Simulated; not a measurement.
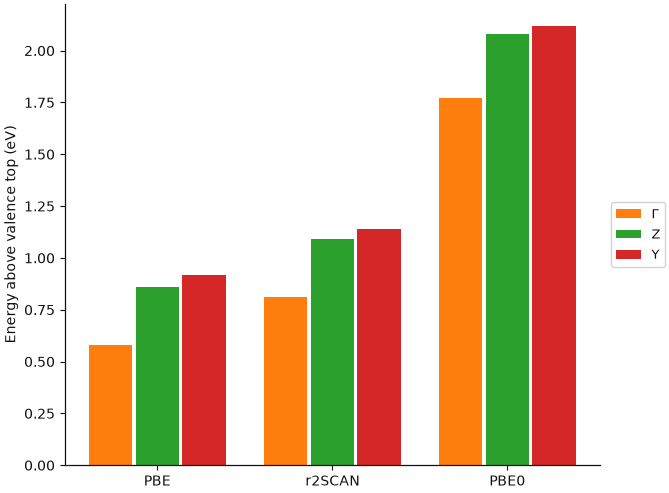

Lowest conduction level at each named k point, counted from the valence-band top at Γ, by several methods on one cell of CsSb, space group P2_12_12_1, 16 atoms in the cell, relaxed with r2SCAN; a = 7.45 Å, b = 7.72 Å, c = 13.44 Å, α = 90.00°, β = 90.00°, γ = 90.00°. All runs are without spin-orbit coupling and carry no moments. In reduced coordinates of the cell that was run, Z is (0, 0, 0.5) and Y is (0, 0.5, 0).

| method | program | Γ (eV) | Z (eV) | Y (eV) |
| --- | --- | --- | --- | --- |
| PBE | unnamed code | 0.58 | 0.86 | 0.92 |
| r2SCAN | unnamed code | 0.81 | 1.09 | 1.14 |
| PBE0 | unnamed code | 1.77 | 2.08 | 2.12 |

Q: What does HSE06 give? It was run as: HSE06, built-in PAW set, 2×2×2 k mesh, 420 eV cutoff, fixed occupations.

A: HSE06 screens off the long-range part of PBE0's exact exchange, so it lies between PBE and PBE0, here 0.66 eV under PBE0 at Γ. HSE06 gives 1.11 eV at Γ, 1.41 eV at Z and 1.45 eV at Y, which is +0.53 eV from PBE at Γ.

Q: Does HSE06 shift these levels rigidly from PBE?

A: The shifts are +0.53 eV at Γ, +0.55 eV at Z and +0.53 eV at Y, and at points that aren't plotted +0.56 eV (T), +0.56 eV (X), +0.56 eV (U), +0.57 eV (S) and +0.56 eV (R): over the named points that both runs hold, a spread of 0.04 eV on a mean of 0.55 eV, so one shift describes them well.

Q: How do the methods rank at Γ?

A: From low to high: PBE 0.58, r2SCAN 0.81, HSE06 1.11, PBE0 1.77 eV.

Settings. PBE: built-in PAW set, 4×4×2 k mesh, 420 eV cutoff, Fermi-Dirac smearing of 0.02 eV. r2SCAN: built-in PAW set, 4×4×2 k mesh, 500 eV cutoff, fixed occupations. PBE0: built-in PAW set, 2×2×2 k mesh, 420 eV cutoff, fixed occupations.

Spin-orbit coupling is left out, which matters for Cs and Sb. The cell comes from a database of computed structures, and whether it is the stable form of this composition wasn't checked. r2SCAN, HSE06 and PBE0: the PAW data sets were made with another functional. LDA, GGA and most meta-GGA functionals understate gaps. HSE06 and PBE0: the k mesh is coarse, so the values aren't converged, least of all with exact exchange. In reduced coordinates of the cell that was run, T is (0, 0.5, 0.5), X is (0.5, 0, 0), U is (0.5, 0, 0.5), S is (0.5, 0.5, 0) and R is (0.5, 0.5, 0.5).

Wall times with 16 atoms in the input: r2SCAN single point, 25 s; PBE band structure, 37 s; PBE0 single point, 3.5 min; HSE06 single point, 3.7 min. They ran on one NVIDIA H100 GPU, with 2 threads of AMD EPYC 7R13 (Zen 3). This isn't a like-for-like benchmark. The hosts were shared, so the times are rough. The program was a development build.
